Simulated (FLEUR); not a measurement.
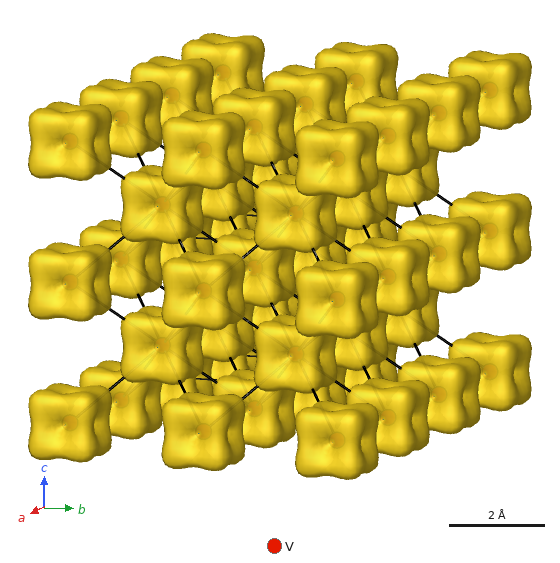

Figure 1: V. Isosurfaces of the spin density at +0.05 (yellow) and −0.05 e/Å³ (cyan), seen slightly off an axis. Sticks mark near contacts.

Space group Im-3m; spin-polarised.

Level of theory: FLEUR, Kohn-Sham DFT of a periodic cell, SCAN, all-electron.

Which atoms carry the moments, and with what signs?

The largest spin moments sit on V: +0.5 μB (×2) in one cell of 2 atoms: parallel main moments, as they must be, since the calculation's own cell holds one magnetic site. The cell of the calculation (1 atoms) carries 0.6 μB of net spin moment.

Cost: the SCAN band structure behind this took 41 s of wall time on one thread of Arm Neoverse V2. The host was shared with other jobs, which can slow a run.
